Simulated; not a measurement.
Run report: CuO, single-point calculation

The run: single-point calculation of CuO (C2/c, 4 atoms in the cell). Method and program: DFT PBE, scalar-relativistic, plane waves, PAW, spin-polarised.

The structure comes from a database or a generator, so it may or may not be a known phase. Figures and captions count atoms from 1; the log counts them from 0 in places.

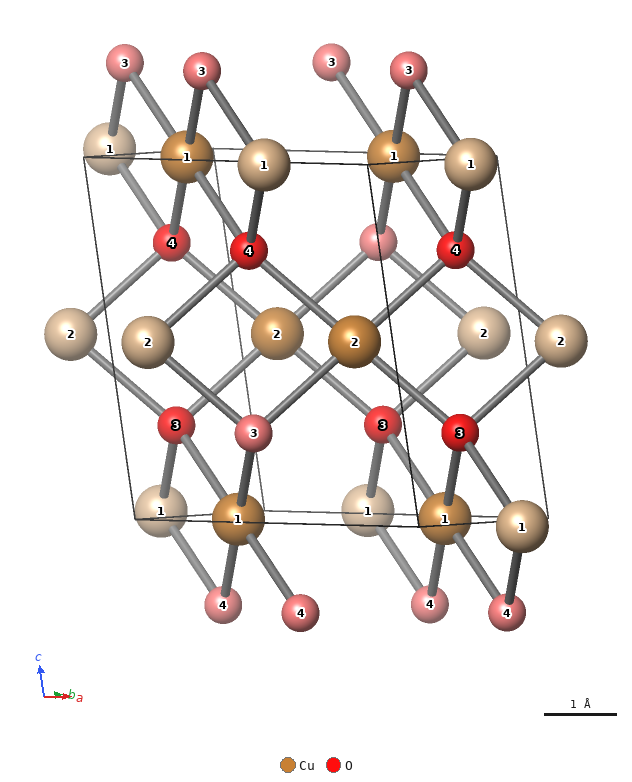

*The input geometry (ball-and-stick view of the cell 2 times as large as that of the calculation, set on its symmetry axes, seen at an oblique angle; neighbours outside the cell are drawn fainter; atoms are numbered from 1 in the order of the input). An atom can appear more than once, as a periodic image.*

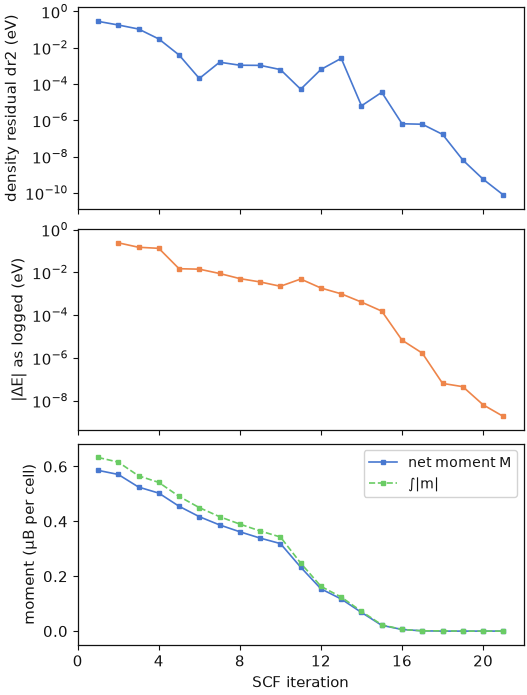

*Convergence of the self-consistent field: density residual dr2, size of the energy change and magnetic moment against the SCF iteration.*

The residual falls unevenly and jumps up by a factor of two or more 4 times on the way down. The net moment goes from 0.6 to 0.0 μB per cell, and ∫|m| falls to zero.

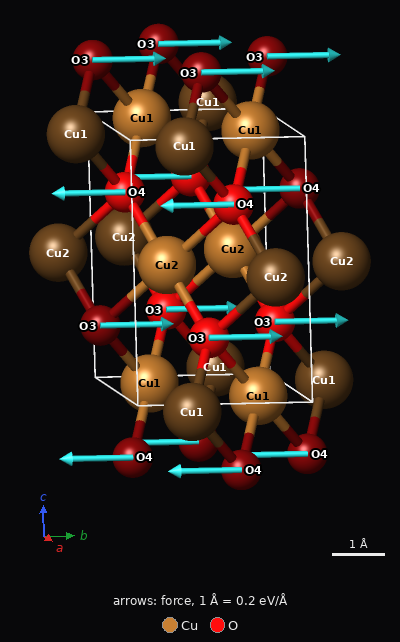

*Forces on the atoms as teal arrows (ball-and-stick view of the cell 2 times as large as that of the calculation, set on its symmetry axes, seen slightly off an axis; neighbours outside the cell are drawn fainter; atoms are numbered from 1 in the order of the input).*

The largest act on O3, O4 (0.29 eV/Å). The geometry is not a stationary point of this energy.

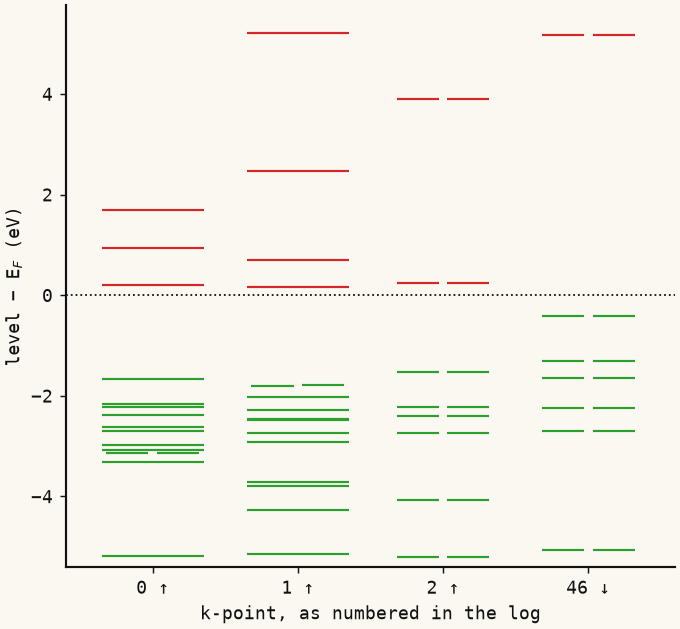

*Kohn–Sham levels near the Fermi level (dotted) at the few k-points that the log prints; levels within 0.02 eV of each other stand side by side.*

The system is metallic on the full mesh.

These pictures come from the run below.

**Input**
```yaml
crystal:
  lattice:
    - [2.34185004, -1.71130002, 0.0]
    - [2.34185004, 1.71130002, 0.0]
    - [-0.85003, 0.0, 5.05786991]
  atoms:
    - { symbol: Cu, position: [0.0, 0.5, 0.0], spin: 1.0 }
    - { symbol: Cu, position: [0.5, 0.0, 0.5], spin: 1.0 }
    - { symbol: O, position: [0.58160001, 0.41839999, 0.25] }
    - { symbol: O, position: [0.41839999, 0.58160001, 0.75] }
basis:
  ecutwfc: 420
kpoints:
  mp_grid: { grid: [6, 6, 4] }
hamiltonian:
  xc: pbe
scf:
  occupations: { method: gaussian, width: 0.1 }
  lower_state_search: "off"
output:
  forces: true
  stress: true
  eigenvalues: true
  populations: true
magnetization:
  spin_polarized: true
```

Launch command:
```bash
dft run input.yaml --threads 1 --pin off --max-ram 2560MiB --backend cpu --events-out ev --progress --plain --runs-dir out
```

**What the program printed**
```
Engine: dft, x86_64-unknown-linux-gnu
Pseudopotentials: kind: paw
Pseudopotential: Cu, paw, valence charge 19, recommended cutoff 420 eV (normal), Cu.paw
Pseudopotential: O, paw, valence charge 6, recommended cutoff 420 eV (normal), O.paw
Functional definition: PBE
  parameter kappa = 0.804
  parameter beta = 0.06672455060314922
  exchange = pbe_x(kappa = kappa, mu = beta*pi^2/3)
  correlation = pbe_c(beta = beta)
Crystal: 4 atoms, lattice volume = 40.540 Å³
Basis set: ecut = 420 eV, 787 PW (Γ), exchange–correlation on 40×40×72 points (8 copies of the dense FFT grid, shifted against one another)
Bands: 32, of which v1, the nominal top of the filled ones, is band 25 counted from 1 (24 counted from 0)
Symmetry: 4 space group operations
Space group: C2/c (ITA 15), of the structure as read, at distance tolerance 3.4e-5 Å
Magnetic group: BNS 15.85 (UNI 92), of the structure as read, at distance tolerance 3.4e-5 Å
k-points: 47 of 144
Non-local potential: Cu, projectors of the file, l = 0: 3, l = 1: 2, l = 2: 3, l = 3: 1
Non-local potential: O, projectors of the file, l = 0: 2, l = 1: 2, l = 2: 1
PAW form: soft (Blöchl's): semilocal exchange-correlation on the pseudo side does not see the compensation charge
PAW one-centre angular grid: Cu, 590 points (default); XC on 64 Gauss nodes
PAW one-centre angular grid: O, 110 points (default); XC on 64 Gauss nodes
Initial density: superposition of atomic densities (chi_scale 0.1, normalization cell, long waves kept (reshape's long-wave potential 0.00 eV rms))
Starting moments: Σ|m| = 2 μB on 2 of 4 sites
Initial wavefunctions: pseudopotential atomic-orbital guess
Functional: x = pbe(κ = 0.804, μ = 0.2195149727645171), c = pbe(β = 0.06672455060314922)
iter 1 solved again at ethr=5.70e-4 eV; its pass at ethr=3.10e-3 eV (dr2=2.85e-1 eV) is discarded
SCF iter   1: F=—  HF=-14381.776162 eV  |F-HF|=—  |Δ(HF+E_count)|=         —  Δρ=8.47e-2 (↑8.38e-2 ↓8.47e-2)  dr2=2.86e-1  dr2_m=2.36e0  M=0.586 μB ∫|m|=0.633 μB  β_m=0.30  ethr=5.70e-4  ⟨swp⟩=1.0  Hψ=14182  notcnv=0
preconditioner: auto → Kerker (q_TF=auto, 2.825 Å⁻¹)  [metal: Δε(μ)=0.011 eV  Ē_g=13.349 eV  σ=0.100 eV  W_gap=0.06  n_scr=20 (ndim 8)  ℏωp=34.0 eV  f_vac=0.000  D(μ)=2.06/eV (n_scr^D=20)]
spin=Collinear: Kerker preconditioning applied to the charge; magnetization (m = ρ↑ − ρ↓) channel mixes plain (no charge-response kernel on spin).
SCF iter   2: F=—  HF=-14382.016957 eV  |F-HF|=—  |Δ(HF+E_count)|=   2.41e-1  Δρ=6.76e-2 (↑6.76e-2 ↓5.42e-2)  dr2=1.80e-1  dr2_m=1.22e0  M=0.571 μB ∫|m|=0.616 μB  β_m=0.30  ethr=5.70e-4  ⟨swp⟩=2.3  Hψ=4119  notcnv=0
SCF iter   3: F=—  HF=-14382.165752 eV  |F-HF|=—  |Δ(HF+E_count)|=   1.49e-1  Δρ=5.14e-2 (↑5.14e-2 ↓4.03e-2)  dr2=1.08e-1  dr2_m=6.98e-1  M=0.525 μB ∫|m|=0.566 μB  β_m=0.30  ethr=3.59e-4  ⟨swp⟩=1.8  Hψ=3778  notcnv=0  defer=3
SCF iter   4: F=—  HF=-14382.298409 eV  |F-HF|=—  |Δ(HF+E_count)|=   1.33e-1  Δρ=3.61e-2 (↑3.61e-2 ↓2.77e-2)  dr2=3.06e-2  dr2_m=3.76e-1  M=0.503 μB ∫|m|=0.542 μB  β_m=0.30  ethr=2.17e-4  ⟨swp⟩=2.0  Hψ=4806  notcnv=0  defer=15
SCF iter   5: F=—  HF=-14382.313253 eV  |F-HF|=—  |Δ(HF+E_count)|=   1.48e-2  Δρ=2.63e-2 (↑2.63e-2 ↓2.43e-2)  dr2=3.99e-3  dr2_m=2.37e-1  M=0.455 μB ∫|m|=0.491 μB  β_m=0.30  ethr=6.12e-5  ⟨swp⟩=1.1  Hψ=3564  notcnv=0  defer=98
SCF iter   6: F=—  HF=-14382.327306 eV  |F-HF|=—  |Δ(HF+E_count)|=   1.41e-2  Δρ=2.04e-2 (↑1.96e-2 ↓2.04e-2)  dr2=2.03e-4  dr2_m=1.49e-1  M=0.417 μB ∫|m|=0.450 μB  β_m=0.30  ethr=7.97e-6  ⟨swp⟩=2.0  Hψ=5087  notcnv=0  defer=143
SCF iter   7: F=—  HF=-14382.336153 eV  |F-HF|=—  |Δ(HF+E_count)|=   8.85e-3  Δρ=1.71e-2 (↑1.47e-2 ↓1.71e-2)  dr2=1.60e-3  dr2_m=9.36e-2  M=0.387 μB ∫|m|=0.417 μB  β_m=0.30  ethr=4.06e-7  ⟨swp⟩=2.4  Hψ=5019  notcnv=0  defer=145
SCF iter   8: F=—  HF=-14382.341255 eV  |F-HF|=—  |Δ(HF+E_count)|=   5.10e-3  Δρ=1.36e-2 (↑1.16e-2 ↓1.36e-2)  dr2=1.09e-3  dr2_m=5.89e-2  M=0.362 μB ∫|m|=0.390 μB  β_m=0.30  ethr=4.06e-7  ⟨swp⟩=2.3  Hψ=4696  notcnv=0  defer=145
SCF iter   9: F=—  HF=-14382.344813 eV  |F-HF|=—  |Δ(HF+E_count)|=   3.56e-3  Δρ=1.11e-2 (↑9.15e-3 ↓1.11e-2)  dr2=1.07e-3  dr2_m=3.80e-2  M=0.339 μB ∫|m|=0.365 μB  β_m=0.30  ethr=4.06e-7  ⟨swp⟩=2.0  Hψ=4387  notcnv=0  defer=145
Mixer restart at iter 9: flushing history
spin-set hold released at iteration 9 (site moments contracting): the magnetisation degrees of freedom join the quasi-Newton model from the next iteration; the mixer history was flushed
SCF iter  10: F=—  HF=-14382.347058 eV  |F-HF|=—  |Δ(HF+E_count)|=   2.24e-3  Δρ=8.95e-3 (↑7.51e-3 ↓8.95e-3)  dr2=6.28e-4  dr2_m=2.51e-2  M=0.319 μB ∫|m|=0.343 μB  β_m=0.50  ethr=4.06e-7  ⟨swp⟩=2.2  Hψ=4160  notcnv=0  defer=145
SCF iter  11: F=—  HF=-14382.351940 eV  |F-HF|=—  |Δ(HF+E_count)|=   4.88e-3  Δρ=3.00e-3 (↑2.80e-3 ↓3.00e-3)  dr2=5.19e-5  dr2_m=3.11e-3  M=0.233 μB ∫|m|=0.248 μB  β_m=0.82  ethr=4.06e-7  ⟨swp⟩=2.0  Hψ=5216  notcnv=0  defer=145
SCF iter  12: F=—  HF=-14382.353788 eV  |F-HF|=—  |Δ(HF+E_count)|=   1.85e-3  Δρ=1.70e-3 (↑1.70e-3 ↓9.50e-4)  dr2=6.38e-4  dr2_m=4.66e-4  M=0.154 μB ∫|m|=0.163 μB  β_m=0.91  ethr=1.04e-7  ⟨swp⟩=2.4  Hψ=5504  notcnv=0  defer=145
SCF iter  13: F=—  HF=-14382.354780 eV  |F-HF|=—  |Δ(HF+E_count)|=   9.91e-4  Δρ=2.29e-3 (↑1.36e-3 ↓2.29e-3)  dr2=2.61e-3  dr2_m=2.96e-4  M=0.117 μB ∫|m|=0.124 μB  β_m=0.58  ethr=1.04e-7  ⟨swp⟩=3.0  Hψ=6187  notcnv=0  defer=145  recentre
SCF iter  14: F=—  HF=-14382.354372 eV  |F-HF|=—  |Δ(HF+E_count)|=   4.07e-4  Δρ=4.87e-4 (↑4.87e-4 ↓4.54e-4)  dr2=6.30e-6  dr2_m=7.86e-5  M=0.068 μB ∫|m|=0.072 μB  β_m=0.84  ethr=1.04e-7  ⟨swp⟩=2.9  Hψ=6007  notcnv=0  defer=155
SCF iter  15: F=—  HF=-14382.354526 eV  |F-HF|=—  |Δ(HF+E_count)|=   1.54e-4  Δρ=2.62e-4 (↑2.01e-4 ↓2.62e-4)  dr2=3.51e-5  dr2_m=6.38e-6  M=0.021 μB ∫|m|=0.023 μB  β_m=0.92  ethr=1.26e-8  ⟨swp⟩=2.7  Hψ=6114  notcnv=0  defer=169
SCF iter  16: F=—  HF=-14382.354533 eV  |F-HF|=—  |Δ(HF+E_count)|=   6.75e-6  Δρ=6.43e-5 (↑6.43e-5 ↓2.11e-5)  dr2=6.47e-7  dr2_m=4.96e-7  M=0.006 μB ∫|m|=0.006 μB  β_m=0.91  ethr=1.26e-8  ⟨swp⟩=2.0  Hψ=5243  notcnv=0  defer=170
SCF iter  17: F=—  HF=-14382.354535 eV  |F-HF|=—  |Δ(HF+E_count)|=   1.67e-6  Δρ=2.79e-5 (↑2.79e-5 ↓2.08e-5)  dr2=6.09e-7  dr2_m=4.14e-8  M=0.001 μB ∫|m|=0.001 μB  β_m=0.96  ethr=1.29e-9  ⟨swp⟩=2.0  Hψ=5228  notcnv=0  defer=170
SCF iter  18: F=—  HF=-14382.354535 eV  |F-HF|=—  |Δ(HF+E_count)|=   6.43e-8  Δρ=1.55e-5 (↑1.04e-5 ↓1.55e-5)  dr2=1.68e-7  dr2_m=6.30e-9  M=-0.000 μB ∫|m|=0.001 μB  β_m=0.85  ethr=1.22e-9  ⟨swp⟩=1.8  Hψ=3790  notcnv=0  defer=170
iter 19 did not close the SCF: its close was put off for a magnetic moment that had not settled (scf_convergence_deferred on its scf_iter line)
SCF iter  19: F=-14382.354535 eV  HF=-14382.354535 eV  |F-HF|=2.43e-9  |Δ(HF+E_count)|=   4.52e-8  Δρ=5.07e-6 (↑5.07e-6 ↓3.23e-6)  dr2=6.45e-9  dr2_m=3.87e-9  M=-0.000 μB ∫|m|=0.000 μB  β_m=0.93  ethr=2.00e-10  ⟨swp⟩=7.5  Hψ=11122  notcnv=0
iter 20 did not close the SCF: its close was put off for a magnetic moment that had not settled (scf_convergence_deferred on its scf_iter line)
SCF iter  20: F=-14382.354535 eV  HF=-14382.354535 eV  |F-HF|=3.17e-10  |Δ(HF+E_count)|=   6.43e-9  Δρ=1.74e-6 (↑1.74e-6 ↓1.41e-6)  dr2=5.70e-10  dr2_m=8.04e-10  M=0.000 μB ∫|m|=0.000 μB  β_m=0.96  ethr=1.29e-11  ⟨swp⟩=1.1  Hψ=8624  notcnv=0
SCF iter  21: F=-14382.354535 eV  HF=-14382.354535 eV  |F-HF|=1.64e-11  |Δ(HF+E_count)|=   1.83e-9  Δρ=3.18e-7 (↑3.18e-7 ↓2.61e-7)  dr2=7.66e-11  dr2_m=1.03e-11  M=0.000 μB ∫|m|=0.000 μB  ethr=1.14e-12  ⟨swp⟩=1.0  Hψ=8602  notcnv=0
WARN: the starting moments were not kept: the SCF closed with an absolute magnetisation of 2.5e-5 μB, where they sum to 2 μB in size (2 sites). That is at most 0.1 of that sum. Measured as dr2_m measures the in/out step, that magnetisation stands 5.1e-10 eV from none, at or under the dr2_threshold of 1.0e-7 eV: it is no larger than a step whose dr2_m would equal this threshold. The system may hold no moment; this SCF shows only that its start led to no more than that. To try another start: raise the starting moments (crystal.atoms[].spin, magnetization.per_species, magnetization.initial_magnetization, or on a non-collinear deck that types none of these the spinor_matrix: blocks that start its atoms; where the total moment is fixed, keep their sum and leave initial_magnetization as it is; typed ones take the place of any that the run laid by itself, positive ones on a crystal's lanthanoids without a Hubbard term where scf.initial_density.shell_occupations: [] is typed) or, if the notice of its spin-set hold's release reads "site moments contracting" or "site moments show no strong build", lengthen the hold (scf.mixing.spin_hold: { on: { confirm: 4 } }). Each may lead to a state that holds a moment. A second SCF, from the converged charge density, with the starting moments and any scf.initial_density.shell_occupations laid on it anew, would have followed, and was not run: the deck does not ask for one (magnetization.retry_lost_moments is false, the default). To let it run, set magnetization.retry_lost_moments: true and run the deck again, where that key's refused combinations let it; where memory then withholds it, that run's warning says so.
SCF 1 converged in 21 iterations: F = -14382.354535 eV  dr2 = 7.66e-11
  greatest PAW one-centre occupation: 1.000 electrons in one spin orbital (limit 2), on the Cu atom at site 1 (counted from 0), in its partial waves of l = 0
SCF converged after 21 iterations
Magnetization: 0.0000 μB (25.0000 up, 25.0000 down)
Absolute magnetization: 0.0000 μB (∫|ρ↑−ρ↓|, with the PAW one-centre terms)
Spin contamination: 0.0000 ħ² per cell (⟨S²⟩ above its minimum at these occupations)
Per-site moments (μB) at R_I (Å): [(8.047102850237974e-6, 0.8046941270402947), (8.047102850557165e-6, 0.8046941270402947), (4.092325192506741e-6, 0.8046941270402947), (4.092325192417631e-6, 0.8046941270402947)]
Free energy (F): -14382.354535 eV
Harris-Foulkes:  -14382.354535 eV  (|F-HF|=1.64e-11)
Internal energy: -14382.340924 eV  (E = F + TS)
E sigma→0 (E₀):  -14382.347729 eV
Entropy (-TS):   -0.013611 eV (-3.403 meV/atom)
Fermi energy:    12.253970 eV
--- Per-component energies (eV) ---
  E_band       = -854.175593
  E_kinetic    = 943.199987
  E_local      = -9663.360550  (includes V_loc(G=0)·N_el)
  E_nonlocal   = 879.192405
  E_hartree    = 4186.714646
  E_xc         = -323.944131
  E_vxc        = -415.866988  (∫ρ·V_xc dr)
  E_paw        = -3639.821124  (= ΣΔE_a)
  E_vpaw       = -970.775705  (= ΣTr[D̂ρ^β])
  E_aug_tail   = 0.005569  (compensation charges beyond the density's cutoff)
  E_ewald      = -6764.327725
  E_smearing   = -0.013611  (= −TS)
  E_closure    = -0.000000  (closes the sum)
  Σ components = -14382.354535   (vs F -14382.354535, Δ=0.00e0)
--- Forces (eV/Å), atoms counted from 1 ---
  atom   1  Cu     0.00000000     0.00000000     0.00000000
  atom   2  Cu     0.00000000     0.00000000     0.00000000
  atom   3  O      0.00000000     0.28912435     0.00000000
  atom   4  O      0.00000000    -0.28912435     0.00000000
  max |Σ_I F_I| component: 3.79e-29 eV/Å
--- Stress (GPa, compression-positive) ---
        5.492073       0.000000      -1.135419
        0.000000       7.007595       0.000000
       -1.135418       0.000000       4.815326
  P = ⅓ Tr σ = 5.7717 GPa (57.717 kbar)
--- Band table (eV; the first three rows and the last of 94) ---
  k-point 0 ↑: bands = ["-100.3329", "-100.3323", "-57.8716", "-57.8709", "-57.8323", "-57.8242", "-57.4216", "-57.4211", "-7.7297", "-6.3927", "4.0453", "6.6608", "7.0587", "8.9346", "9.1105", "9.1176", "9.1802", "9.2761", "9.5466", "9.6366", "9.8665", "10.0373", "10.0977", "10.5944", "12.4610", "13.1979", "13.9448", "18.2494", "20.3786", "25.5745", "27.9421", "28.5939"]
  k-point 1 ↑: bands = ["-100.3329", "-100.3324", "-57.8714", "-57.8709", "-57.8311", "-57.8255", "-57.4215", "-57.4212", "-7.5630", "-6.6253", "4.6308", "6.7854", "7.0983", "7.9903", "8.4621", "8.5371", "9.3336", "9.5126", "9.7628", "9.7896", "9.9665", "10.2198", "10.4553", "10.4573", "12.4107", "12.9619", "14.7305", "17.4659", "21.5918", "25.6024", "26.9424", "27.3035"]
  k-point 2 ↑: bands = ["-100.3326", "-100.3326", "-57.8711", "-57.8711", "-57.8283", "-57.8283", "-57.4213", "-57.4213", "-7.1259", "-7.1259", "6.1281", "6.1281", "7.0550", "7.0550", "8.1868", "8.1868", "9.5170", "9.5170", "9.8520", "9.8520", "10.0322", "10.0322", "10.7305", "10.7305", "12.4977", "12.4977", "16.1579", "16.1579", "23.9047", "23.9047", "26.5244", "26.5244"]
  k-point 46 ↓: bands = ["-100.3313", "-100.3313", "-57.8830", "-57.8830", "-57.8287", "-57.8287", "-57.4297", "-57.4297", "-6.2704", "-6.2704", "5.6471", "5.6471", "6.6064", "6.6064", "7.1942", "7.1942", "9.5502", "9.5502", "10.0002", "10.0002", "10.5985", "10.5985", "10.9478", "10.9478", "11.8416", "11.8416", "17.4317", "17.4317", "21.2391", "21.2391", "25.1369", "25.1369"]
--- Löwdin populations: 4 sites ---
  site symbol       q [e]    m [muB]
     0     Cu     17.9983     0.0000
     1     Cu     17.9983     0.0000
     2      O      6.8926     0.0000
     3      O      6.8926     0.0000
  spilling = 0.004363 (of n_electrons = 50.000000)
```

**Summary**

```csv
quantity,value
outcome,converged
space group (tolerance 0.01 Å),C2/c (15)
electrons treated,50
free energy,−14382.3545 eV
Fermi energy,12.254 eV
gap on the k-point mesh,none (metallic)
net moment of the cell,0.00 μB
integrated absolute moment,0.00 μB
pressure,5.77 GPa
largest force (length of the vector),0.289 eV/Å
hardware,"1 thread of Intel Xeon @ 2.50GHz (Skylake/Cascade Lake), 12 GiB of memory available, shared host"
wall time,24 s
peak memory,0.43 GiB
```

Warnings of the run: starting moments were lost or changed. The cell is under a pressure of 5.8 GPa at this level, so it is not at its volume of zero pressure.
